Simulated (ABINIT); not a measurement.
# Effective mass calculation of HfPbO3 (part 3 of 3)

Continued. System: HfPbO3 (5 atoms in the cell). Method: Kohn-Sham DFT of a periodic cell, PBEsol, PseudoDojo NC SR PBEsol v0.4.1 standard, no spin polarisation (ABINIT 10.8.3); cutoff 979.61 eV, 5×5×5 k-mesh, fixed occupations. The structure derives from a Materials Project entry.

Geometry of the input (Å; fractional positions):
```
4.1555  0.0000  0.0000
0.0000  4.1555  0.0000
0.0000  0.0000  4.1555
Pb 0.0000  0.0000  0.0000
Hf 0.5000  0.5000  0.5000
O  0.5000  0.5000  0.0000
O  0.5000  0.0000  0.5000
O  0.0000  0.5000  0.5000
```

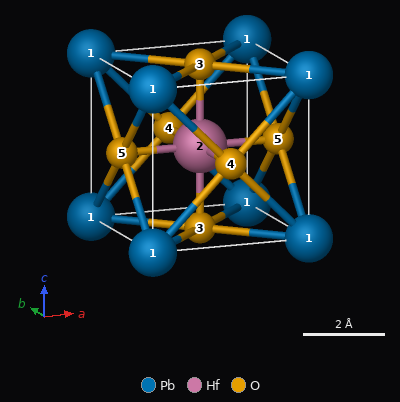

Fig. 1: The structure (ball-and-stick view of the cell of the calculation, seen slightly off an axis; atoms are numbered from 1 in the order of the input). An atom can appear more than once, as a periodic image.

Log, continued:
```
--- !DatasetInfo
iteration_state: {dtset: 3, }
dimensions: {natom: 5, nkpt: 2, mband: 28, nsppol: 1, nspinor: 1, nspden: 1, mpw: 4998, }
cutoff_energies: {ecut:  36.0, pawecutdg:  -1.0, }
electrons: {nelect:   4.40000000E+01, charge:   0.00000000E+00, occopt:   1.00000000E+00, tsmear:   1.00000000E-02, }
meta: {optdriver: 1, rfelfd: 2, }
...

 mkfilename : getwfk/=0, take file _WFK from output of DATASET   2.

 mkfilename : getden/=0, take file _DEN from output of DATASET   1.

 Real(R)+Recip(G) space primitive vectors, cartesian coordinates (Bohr,Bohr^-1):
 R(1)=  7.8527210  0.0000000  0.0000000  G(1)=  0.1273444  0.0000000  0.0000000
 R(2)=  0.0000000  7.8527210  0.0000000  G(2)=  0.0000000  0.1273444  0.0000000
 R(3)=  0.0000000  0.0000000  7.8527210  G(3)=  0.0000000  0.0000000  0.1273444
 Unit cell volume ucvol=  4.8423982E+02 bohr^3
 Angles (23,13,12)=  9.00000000E+01  9.00000000E+01  9.00000000E+01 degrees
 setup1 : take into account q-point for computing boxcut.

 getcut: wavevector=  0.0000  0.0000  0.0000  ngfft=  45  45  45
         ecut(hartree)=     36.000   => boxcut(ratio)=   2.07451

--- Pseudopotential description ------------------------------------------------
- pspini: atom type   1  psp file is ./Pb.upf
  82.00000  14.00000  180301                  znucl, zion, pspdat
12 -116133 2 -1 1678                          pspcod,pspxc,lmax,lloc,mmax
     nproj     2     2     2     0

- pspini: atom type   2  psp file is ./Hf.upf
  72.00000  12.00000  180301                  znucl, zion, pspdat
12 -116133 3 -1 1656                          pspcod,pspxc,lmax,lloc,mmax
     nproj     2     2     2     2

- pspini: atom type   3  psp file is ./O.upf
   8.00000   6.00000  180301                  znucl, zion, pspdat
12 -116133 2 -1 936                           pspcod,pspxc,lmax,lloc,mmax
     nproj     2     2     1     0

--------------------------------------------------------------------------------

 ==>  initialize data related to q vector <==

 The list of irreducible perturbations for this q vector is:
    1)    idir= 1    ipert=   6
    2)    idir= 2    ipert=   6
    3)    idir= 3    ipert=   6

================================================================================

--------------------------------------------------------------------------------
 Perturbation wavevector (in red.coord.)   0.000000  0.000000  0.000000
 Perturbation : derivative vs k along direction   1
 The set of symmetries contains only one element for this perturbation.
 symkpt : not enough symmetry to change the number of k points.

--------------------------------------------------------------------------------

--------------------------------------------------------------------------------

 Initialisation of the first-order wave-functions :
  ireadwf=   0

--- !BeginCycle
iteration_state: {dtset: 3, }
solver: {iscf: -3, nstep: 200, nline: 4, wfoptalg: 0, }
tolerances: {tolwfr: 1.00E-20, }
...

     iter   2DEtotal(Ha)        deltaE(Ha) residm    vres2
-ETOT  1  -38.056799596386     -3.806E+01 1.618E-01 0.000E+00
 ETOT  2  -38.090137834044     -3.334E-02 2.362E-02 0.000E+00
 ETOT  3  -38.090281362645     -1.435E-04 1.539E-04 0.000E+00
 ETOT  4  -38.090283245032     -1.882E-06 1.061E-04 0.000E+00
 ETOT  5  -38.090283282641     -3.761E-08 1.336E-06 0.000E+00
 ETOT  6  -38.090283283541     -8.996E-10 9.244E-07 0.000E+00
 ETOT  7  -38.090283283565     -2.350E-11 1.321E-08 0.000E+00
 ETOT  8  -38.090283283565     -5.684E-13 9.097E-09 0.000E+00
 ETOT  9  -38.090283283565     -3.553E-14 1.392E-10 0.000E+00
 ETOT 10  -38.090283283565     -7.105E-15 9.487E-11 0.000E+00
 ETOT 11  -38.090283283565      0.000E+00 1.525E-12 0.000E+00
 ETOT 12  -38.090283283565      1.421E-14 1.021E-12 0.000E+00
 ETOT 13  -38.090283283565     -1.421E-14 1.711E-14 0.000E+00
 ETOT 14  -38.090283283565      0.000E+00 1.120E-14 0.000E+00
 ETOT 15  -38.090283283565      0.000E+00 1.949E-16 0.000E+00
 ETOT 16  -38.090283283565      0.000E+00 1.242E-16 0.000E+00
 ETOT 17  -38.090283283565      0.000E+00 2.244E-18 0.000E+00
 ETOT 18  -38.090283283565      0.000E+00 1.387E-18 0.000E+00
 ETOT 19  -38.090283283565      0.000E+00 2.603E-20 0.000E+00
 ETOT 20  -38.090283283565      0.000E+00 1.558E-20 0.000E+00
 ETOT 21  -38.090283283565      0.000E+00 9.825E-21 0.000E+00

 At SCF step   21   max residual=  9.82E-21 < tolwfr=  1.00E-20 =>converged.
================================================================================

 ----iterations are completed or convergence reached----

 Mean square residual over all n,k,spin=   56.016E-22; max=  98.246E-22
 dfpt_looppert : ek2=    5.6338083989E+01
          f-sum rule ratio=    8.8398743103E-01
 Expectation of eigenvalue derivatives (hartree) for nkpt=   2  k points:
  (in case of degenerate eigenvalues, averaged derivative)
 kpt#   1, nband= 28, wtk=  0.50000, kpt=  0.4000  0.4000  0.4000 (reduced coord)
   0.00004   -0.00270   -0.00277   -0.00277    0.00853   -0.00220   -0.00220    0.00214
   0.00214    0.03387    0.02297    0.02297    0.07940   -0.05521   -0.05521   -0.07212
  -0.05527   -0.05527   -0.19971    0.03579    0.03579    0.02333    0.19179    0.03586
   0.03586    0.06934    0.08732    0.08732
 prteigrs : prtvol=0 or 1, do not print more k-points.

 2DEtotal=   -0.3809028328E+02 Ha. Also 2DEtotal=   -0.103648941065E+04 eV
    (  non-var. 2DEtotal :   -3.8090283283E+01 Ha)

--------------------------------------------------------------------------------
 Perturbation wavevector (in red.coord.)   0.000000  0.000000  0.000000
 Perturbation : derivative vs k along direction   2
 The set of symmetries contains only one element for this perturbation.
 symkpt : not enough symmetry to change the number of k points.

--------------------------------------------------------------------------------

--------------------------------------------------------------------------------

 Initialisation of the first-order wave-functions :
  ireadwf=   0

--- !BeginCycle
iteration_state: {dtset: 3, }
solver: {iscf: -3, nstep: 200, nline: 4, wfoptalg: 0, }
tolerances: {tolwfr: 1.00E-20, }
...

     iter   2DEtotal(Ha)        deltaE(Ha) residm    vres2
-ETOT  1  -42.878447074047     -4.288E+01 2.856E-01 0.000E+00
 ETOT  2  -42.932826174308     -5.438E-02 2.362E-02 0.000E+00
 ETOT  3  -42.933424120939     -5.979E-04 1.539E-04 0.000E+00
 ETOT  4  -42.933436969175     -1.285E-05 1.061E-04 0.000E+00
 ETOT  5  -42.933437294053     -3.249E-07 1.336E-06 0.000E+00
 ETOT  6  -42.933437302871     -8.819E-09 9.244E-07 0.000E+00
 ETOT  7  -42.933437303118     -2.469E-10 1.321E-08 0.000E+00
 ETOT  8  -42.933437303125     -6.963E-12 9.097E-09 0.000E+00
 ETOT  9  -42.933437303126     -3.908E-13 1.540E-10 0.000E+00
 ETOT 10  -42.933437303126      7.816E-14 9.487E-11 0.000E+00
 ETOT 11  -42.933437303126      0.000E+00 3.465E-12 0.000E+00
 ETOT 12  -42.933437303126     -8.527E-14 1.021E-12 0.000E+00
 ETOT 13  -42.933437303126      7.105E-15 7.828E-14 0.000E+00
 ETOT 14  -42.933437303126      7.105E-15 1.120E-14 0.000E+00
 ETOT 15  -42.933437303126     -1.421E-14 1.767E-15 0.000E+00
 ETOT 16  -42.933437303126      0.000E+00 1.589E-16 0.000E+00
 ETOT 17  -42.933437303126      1.421E-14 3.988E-17 0.000E+00
 ETOT 18  -42.933437303126     -7.105E-15 3.580E-18 0.000E+00
 ETOT 19  -42.933437303126     -7.105E-15 8.995E-19 0.000E+00
 ETOT 20  -42.933437303126      0.000E+00 8.075E-20 0.000E+00
 ETOT 21  -42.933437303126      0.000E+00 2.028E-20 0.000E+00
 ETOT 22  -42.933437303126      0.000E+00 9.116E-21 0.000E+00

 At SCF step   22   max residual=  9.12E-21 < tolwfr=  1.00E-20 =>converged.
================================================================================

 ----iterations are completed or convergence reached----

 Mean square residual over all n,k,spin=   52.276E-22; max=  91.160E-22
 dfpt_looppert : ek2=    5.6338083989E+01
          f-sum rule ratio=    1.0671069640E+00
 Expectation of eigenvalue derivatives (hartree) for nkpt=   2  k points:
  (in case of degenerate eigenvalues, averaged derivative)
 kpt#   1, nband= 28, wtk=  0.50000, kpt=  0.4000  0.4000  0.4000 (reduced coord)
   0.00004   -0.00270   -0.00277   -0.00277    0.00853   -0.00220   -0.00220    0.00214
   0.00214    0.03387    0.02297    0.02297    0.07940   -0.05521   -0.05521   -0.07212
  -0.05527   -0.05527   -0.19971    0.03579    0.03579    0.02333    0.19179    0.03586
   0.03586    0.06934    0.08732    0.08732
 prteigrs : prtvol=0 or 1, do not print more k-points.

 2DEtotal=   -0.4293343730E+02 Ha. Also 2DEtotal=   -0.116827834532E+04 eV
    (  non-var. 2DEtotal :   -4.2933437303E+01 Ha)

--------------------------------------------------------------------------------
 Perturbation wavevector (in red.coord.)   0.000000  0.000000  0.000000
 Perturbation : derivative vs k along direction   3
 The set of symmetries contains only one element for this perturbation.
 symkpt : not enough symmetry to change the number of k points.

--------------------------------------------------------------------------------

--------------------------------------------------------------------------------

 Initialisation of the first-order wave-functions :
  ireadwf=   0

--- !BeginCycle
iteration_state: {dtset: 3, }
solver: {iscf: -3, nstep: 200, nline: 4, wfoptalg: 0, }
tolerances: {tolwfr: 1.00E-20, }
...

     iter   2DEtotal(Ha)        deltaE(Ha) residm    vres2
-ETOT  1  -42.876944161893     -4.288E+01 2.856E-01 0.000E+00
 ETOT  2  -42.932820829851     -5.588E-02 2.362E-02 0.000E+00
 ETOT  3  -42.933424062963     -6.032E-04 1.539E-04 0.000E+00
 ETOT  4  -42.933436980545     -1.292E-05 1.061E-04 0.000E+00
 ETOT  5  -42.933437306999     -3.265E-07 1.336E-06 0.000E+00
 ETOT  6  -42.933437315861     -8.861E-09 9.244E-07 0.000E+00
 ETOT  7  -42.933437316109     -2.483E-10 1.321E-08 0.000E+00
 ETOT  8  -42.933437316116     -6.906E-12 9.097E-09 0.000E+00
 ETOT  9  -42.933437316116     -2.274E-13 1.540E-10 0.000E+00
 ETOT 10  -42.933437316116     -1.421E-14 9.487E-11 0.000E+00
 ETOT 11  -42.933437316116      0.000E+00 3.465E-12 0.000E+00
 ETOT 12  -42.933437316116     -4.974E-14 1.021E-12 0.000E+00
 ETOT 13  -42.933437316116     -7.105E-15 7.828E-14 0.000E+00
 ETOT 14  -42.933437316116      0.000E+00 1.120E-14 0.000E+00
 ETOT 15  -42.933437316116      7.105E-15 1.767E-15 0.000E+00
 ETOT 16  -42.933437316116      1.421E-14 1.589E-16 0.000E+00
 ETOT 17  -42.933437316116     -7.105E-15 3.988E-17 0.000E+00
 ETOT 18  -42.933437316116      0.000E+00 3.580E-18 0.000E+00
 ETOT 19  -42.933437316116      0.000E+00 8.994E-19 0.000E+00
 ETOT 20  -42.933437316116     -1.421E-14 8.074E-20 0.000E+00
 ETOT 21  -42.933437316116      7.105E-15 2.028E-20 0.000E+00
 ETOT 22  -42.933437316116      0.000E+00 9.687E-21 0.000E+00

 At SCF step   22   max residual=  9.69E-21 < tolwfr=  1.00E-20 =>converged.
================================================================================

 ----iterations are completed or convergence reached----

 Mean square residual over all n,k,spin=   54.585E-22; max=  96.870E-22
 dfpt_looppert : ek2=    5.6338083989E+01
          f-sum rule ratio=    1.0671069641E+00
 Expectation of eigenvalue derivatives (hartree) for nkpt=   2  k points:
  (in case of degenerate eigenvalues, averaged derivative)
 kpt#   1, nband= 28, wtk=  0.50000, kpt=  0.4000  0.4000  0.4000 (reduced coord)
   0.00004   -0.00270   -0.00277   -0.00277    0.00853   -0.00220   -0.00220    0.00214
   0.00214    0.03387    0.02297    0.02297    0.07940   -0.05521   -0.05521   -0.07212
  -0.05527   -0.05527   -0.19971    0.03579    0.03579    0.02333    0.19179    0.03586
   0.03586    0.06934    0.08732    0.08732
 prteigrs : prtvol=0 or 1, do not print more k-points.

 2DEtotal=   -0.4293343732E+02 Ha. Also 2DEtotal=   -0.116827834568E+04 eV
    (  non-var. 2DEtotal :   -4.2933437316E+01 Ha)

 CALCULATION OF EFFECTIVE MASSES
 NOTE : Additional infos (eff. mass eigenvalues, eigenvectors and, if degenerate, average mass) are available in stdout.

--- !WARNING
message: |

    Band(s)    22,
    are not band extrema, but saddle points;
    the transport equivalent formalism breaks down in these conditions.
    The associated tensor(s) will therefore not be printed.
...

 K-point ( 0.400, 0.400, 0.400) | band =    22
 Effective mass tensor:
     *** SADDLE POINT: TRANSPORT EQV. EFF. MASS NOT DEFINED (see WARNING above) ***
 Angular average effective mass 1/(<1/m>)=   1.6372362940
 Angular average effective mass for Frohlich model (<m**0.5>)**2=   3.0832759559
 Effective masses along directions: (cart. coord. / red. coord. -> eff. mass)
    1:   1.000000  0.000000  0.000000 /   1.000000  0.000000  0.000000 ->   1.6372363020
    2:   0.000000  1.000000  0.000000 /   0.000000  1.000000  0.000000 ->   1.6372362939
    3:   0.000000  0.000000  1.000000 /   0.000000  0.000000  1.000000 ->   1.6372362861
    4:   0.707107  0.707107  0.000000 /   0.707107  0.707107  0.000000 ->   6.4104375186
    5:   0.577350  0.577350  0.577350 /   0.577350  0.577350  0.577350 ->  -3.3467851039

 K-point ( 0.400, 0.000, 0.000) | band =    23
 Effective mass tensor:
              0.3685328700              0.0000000017             -0.0000000016
              0.0000000017              0.5271507685             -0.0000000006
             -0.0000000016             -0.0000000006              0.5271507684
 Effective mass tensor eigenvalues:
              0.3685328700              0.5271507679              0.5271507691
 Angular average effective mass 1/(<1/m>)=   0.4610105571
 Angular average effective mass for Frohlich model (<m**0.5>)**2=   0.4651904745
 Effective masses along directions: (cart. coord. / red. coord. -> eff. mass)
    1:   1.000000  0.000000  0.000000 /   1.000000  0.000000  0.000000 ->   0.3685328700
    2:   0.000000  1.000000  0.000000 /   0.000000  1.000000  0.000000 ->   0.5271507685
    3:   0.000000  0.000000  1.000000 /   0.000000  0.000000  1.000000 ->   0.5271507684
    4:   0.707107  0.707107  0.000000 /   0.707107  0.707107  0.000000 ->   0.4337968855
    5:   0.577350  0.577350  0.577350 /   0.577350  0.577350  0.577350 ->   0.4610105569

 END OF EFFECTIVE MASSES SECTION

================================================================================

 ---- first-order wavefunction calculations are completed ----

 Total localisation tensor (bohr^2) in cartesian coordinates
  WARNING : still subject to testing - especially symmetries.
      direction              matrix element
   alpha     beta       real part   imaginary part
     1        1       0.7088066503   -0.0000000000
     1        2       0.0000000000    0.0000000000
     1        3       0.0000000000    0.0000000000
     2        1       0.0000000000    0.0000000000
     2        2       1.0011905762    0.0000000000
     2        3       0.0000000000    0.0000000000
     3        1       0.0000000000    0.0000000000
     3        2       0.0000000000    0.0000000000
     3        3       1.0011905770   -0.0000000000

 respfn : d/dk was computed, but no 2DTE, so no DDB output.

== END DATASET(S) ==============================================================
================================================================================

 -outvars: echo values of variables after computation  --------
            acell      1.0000000000E+00  1.0000000000E+00  1.0000000000E+00 Bohr
           etotal1    -1.7633033490E+02
           etotal3    -4.2933437316E+01
            fcart1    -0.0000000000E+00 -0.0000000000E+00 -0.0000000000E+00
                      -0.0000000000E+00 -0.0000000000E+00 -0.0000000000E+00
                      -0.0000000000E+00 -0.0000000000E+00 -0.0000000000E+00
                      -0.0000000000E+00 -0.0000000000E+00 -0.0000000000E+00
                      -0.0000000000E+00 -0.0000000000E+00 -0.0000000000E+00
            rprim      7.8527210061E+00  0.0000000000E+00  0.0000000000E+00
                       0.0000000000E+00  7.8527210061E+00  0.0000000000E+00
                       0.0000000000E+00  0.0000000000E+00  7.8527210061E+00
           strten1     2.2359767235E-04  2.2359767235E-04  2.2359767235E-04
                       0.0000000000E+00  0.0000000000E+00  0.0000000000E+00
           xangst      0.0000000000E+00  0.0000000000E+00  0.0000000000E+00
                       2.0777404986E+00  2.0777404986E+00  2.0777404986E+00
                       2.0777404986E+00  2.0777404986E+00  0.0000000000E+00
                       2.0777404986E+00  0.0000000000E+00  2.0777404986E+00
                       0.0000000000E+00  2.0777404986E+00  2.0777404986E+00
             xred      0.0000000000E+00  0.0000000000E+00  0.0000000000E+00
                       5.0000000000E-01  5.0000000000E-01  5.0000000000E-01
                       5.0000000000E-01  5.0000000000E-01  0.0000000000E+00
                       5.0000000000E-01  0.0000000000E+00  5.0000000000E-01
                       0.0000000000E+00  5.0000000000E-01  5.0000000000E-01
 Calculation completed.
```

The ABINIT run behind this (5 atoms in its input) took 2.6 min of wall time on one thread of Arm Neoverse V1. Command: `abinit run.abi > log 2>&1`. The host was shared with other jobs, which can slow a run.
